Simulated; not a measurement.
Input structure:

```
Hf H
1.0
     9.04002    0.00000    0.00000
     0.00000    9.03010    0.00000
     0.00000    0.00000    9.03010
Hf H
32 4
Direct
  0.12087 0.12094 0.12094
  0.37913 0.37906 0.12094
  0.37913 0.12094 0.37906
  0.62627 0.37383 0.37383
  0.62627 0.12617 0.12617
  0.62087 0.62094 0.12094
  0.87913 0.87906 0.12094
  0.87913 0.62094 0.37906
  0.87373 0.37383 0.12617
  0.62087 0.12094 0.62094
  0.87913 0.37906 0.62094
  0.87913 0.12094 0.87906
  0.87373 0.12617 0.37383
  0.12627 0.87383 0.37383
  0.12627 0.62617 0.12617
  0.37373 0.87383 0.12617
  0.12627 0.37383 0.87383
  0.12627 0.12617 0.62617
  0.12087 0.62094 0.62094
  0.37913 0.87906 0.62094
  0.37913 0.62094 0.87906
  0.62627 0.87383 0.87383
  0.12087 0.37906 0.37906
  0.37373 0.62617 0.37383
  0.37373 0.37383 0.62617
  0.62627 0.62617 0.62617
  0.62087 0.87906 0.37906
  0.87373 0.87383 0.62617
  0.37373 0.12617 0.87383
  0.62087 0.37906 0.87906
  0.87373 0.62617 0.87383
  0.12087 0.87906 0.87906
  0.25000 0.25000 0.25000
  0.75000 0.75000 0.25000
  0.75000 0.25000 0.75000
  0.25000 0.75000 0.75000
```

### Give a crystallographic description of this input.

The material is Hf8H. Within 0.01 Å the space group is F-43m (No. 216), face-centred cubic. Cell content 32 Hf, 4 H; Z = 4.

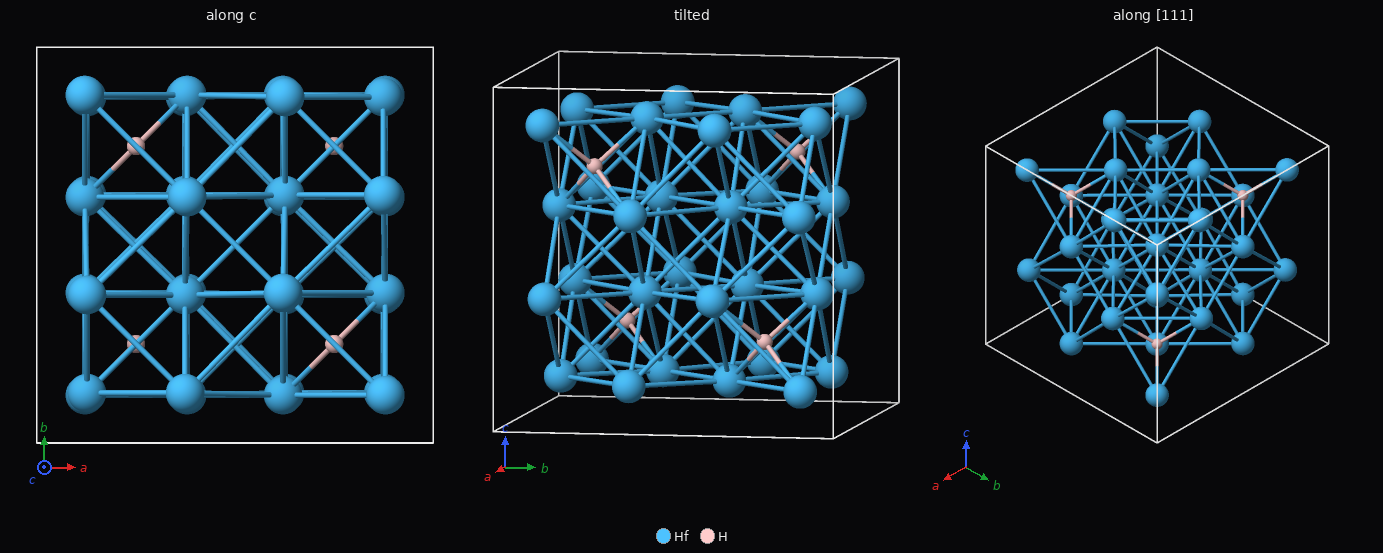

We look at a ball-and-stick model of the crystal along the c axis, slightly off an axis and along [111]. The edges of the drawn cell (a repeat of the simulation cell) are marked. Colours: hafnium blue, hydrogen pink.

The cell started as a structure based on an entry of the Crystallography Open Database. This is the structure after a relaxation with DFT PBE, scalar-relativistic, plane waves, PAW.

The PBE cell relaxation behind this (9 atoms in its input) took 3.2 min (wall time) on 2 threads of Arm Neoverse V2, with a peak memory of 0.86 GiB. The command was `dft run input.yaml --threads 2 --pin off --max-ram 5120MiB --backend cpu --events-out ev --progress --plain --runs-dir out`. The host was shared with other jobs. The program was a development build.
